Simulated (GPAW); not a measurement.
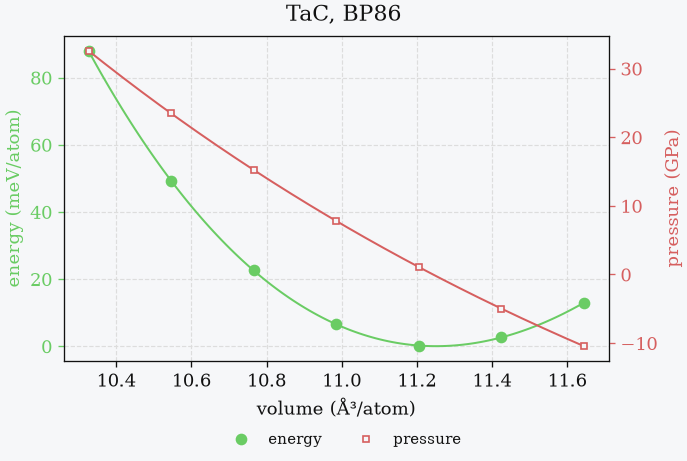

The figure shows the energy and pressure against volume for TaC, space group Fm-3m (No. 225).

Cell as given: a = 3.144 Å, b = 3.144 Å, c = 3.144 Å, α = 60.00°, β = 60.00°, γ = 60.00°; 2 atoms.

Method: PAW DFT in plane waves, on a grid or in atomic orbitals, no spin polarisation; energies at scaled volumes of the given cell, shape and fractions fixed, counted from the fit's minimum, third-order Birch-Murnaghan fit (GPAW 26.7.0). Level: BP86.

k mesh 8×8×8; occupations Fermi–Dirac; smearing width 0.05 eV; potentials PAW data sets made by gpaw setup for the functional; wave cutoff 800 eV; program settings basis pw.

**What equilibrium volume and bulk modulus follow from the curve?**

A third-order Birch–Murnaghan fit gives V0 = 11.25 Å³/atom, B0 = 320 GPa and B′ = 4.2.

**Read off the course of the pressure.**

It falls from 32.59 GPa at volume 10.33 Å³/atom to −10.45 GPa at 11.64 Å³/atom, and changes sign near 11.24 Å³/atom.

Timing: a run of the BP86 equation of state behind this (2 atoms in its input) took 59 s of wall time on one thread of Intel Xeon 6975P-C (Granite Rapids). The host was shared with other jobs, which can slow a run.
